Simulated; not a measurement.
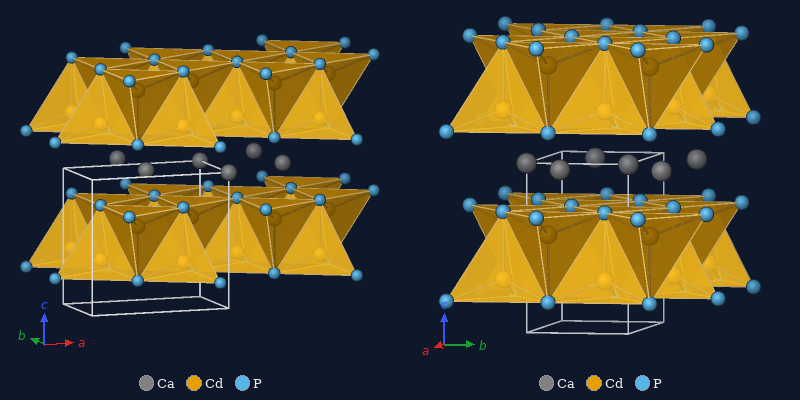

Polyhedra are drawn about Cd (bonds: Cd–P below 3.2 Å); other atoms are plain spheres. Two views of the same piece.

The compound is CaCd₂P₂, taken as coordinates from a relaxation with DFT PBE, scalar-relativistic, plane waves, PAW.

Question: What figure surrounds each Cd atom, and what does it share with the other drawn polyhedra?

Answer: Cd: CdP4 tetrahedron, sharing edges with three neighbours and corners with six neighbours.

Question: How do these polyhedra hang together as a whole?

Answer: They form layers of corner- and edge-sharing tetrahedra parallel to (001). Their corner atoms also have Ca as close neighbours (those links are not drawn).

Question: How far apart are the centres of linked polyhedra?

Answer: Centre to centre across a shared edge: 3.17 Å; across a shared corner: 4.31 Å.
